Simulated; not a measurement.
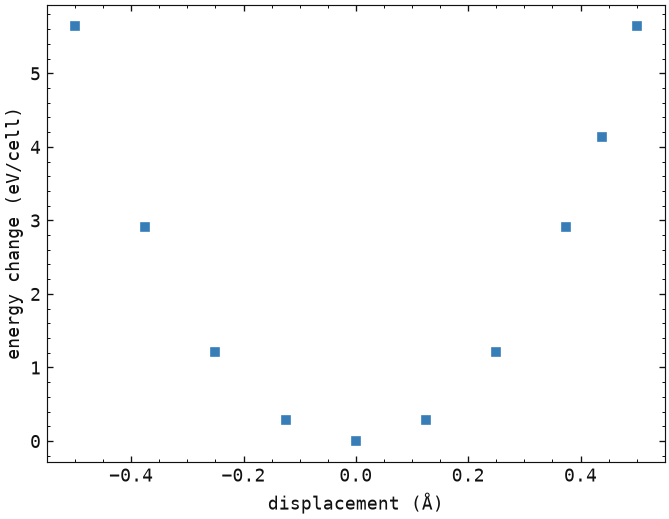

The figure shows the energy change against displacement for Si₂Mo, space group P6_222 (No. 180).

Starting cell:
```xyz
9
Lattice="4.5744 0.0000 0.0000 -2.2872 3.9616 0.0000 0.0000 0.0000 6.5666" Properties=species:S:1:pos:R:3 pbc="T T T"
Si   -1.1608    3.3112    5.4721
Si    1.1265    0.6504    1.0944
Si    2.2872    2.6609    3.2833
Si    3.4480    0.6504    5.4721
Si    1.1608    3.3112    1.0944
Si    0.0000    1.3007    3.2833
Mo    2.2872    0.0000    3.2833
Mo   -1.1436    1.9808    1.0944
Mo    1.1436    1.9808    5.4721
```

Calculation: all atoms of one element of a crystal moved along a line, all else fixed, by plane-wave density functional theory with PAW datasets, free energies less that of the undisturbed cell, pressure positive in compression; scalar-relativistic. Level: PBEsol, no spin polarisation.

- wave cutoff: 420 eV
- k mesh: 12×12×6
- occupations: Gaussian
- smearing width: 0.15 eV
- k shift: (0, 0, 0) (mesh steps)
- start: relaxed
- moved element: Si
- direction: (0, 0, 1) (Cartesian unit vector)

The points at displacement −0.375, −0.125, 0.25 and 0.5 follow from computed ones by symmetry.

From this curve and the settings, what does the calculation give for the force along the direction (sum over moved atoms), pressure and gap on the k mesh at the same points?

The force along the direction (sum over moved atoms) falls from 26.8 eV/Å at displacement −0.5000 Å to −26.8 eV/Å at 0.5000 Å, and changes sign near 0.00 Å. The pressure goes from 21.8 GPa at displacement −0.5000 Å to 21.8 GPa at 0.5000 Å, not monotonically, with a low of 0.0 GPa at 0.0000 Å. The gap on the k mesh stays open and runs from 0.315 eV at displacement −0.5000 Å to 0.315 eV at 0.5000 Å, with its least value, 0.038 eV, at 0.0000 Å.

```
displacement (Å)  force along the direction (sum over moved atoms) (eV/Å)  pressure (GPa)  gap on the k mesh (eV)
         -0.5000                                                     26.8            21.8                   0.315
         -0.3750                                                     17.4            12.0                   0.231
         -0.2500                                                     10.2             5.2                   0.135
         -0.1250                                                      4.7             1.3                   0.064
          0.0000                                                      0.0             0.0                   0.038
          0.1250                                                     -4.7             1.3                   0.064
          0.2500                                                    -10.2             5.2                   0.135
          0.3750                                                    -17.4            12.0                   0.231
          0.4375                                                    -21.8            16.5                   0.277
          0.5000                                                    -26.8            21.8                   0.315
```

Cost: 6 of the runs behind this (PBEsol single point; inputs of 9 atoms) needed 34 to 48 s of wall time each (median 36 s), on 2 threads of Intel Xeon at 2.5 GHz (Skylake/Cascade Lake). Launch command: `dft run input.yaml --threads 2 --pin off --max-ram 5120MiB --backend cpu --events-out ev --progress --plain --runs-dir out`. The hosts were shared, so the times are rough. The program was a development build.
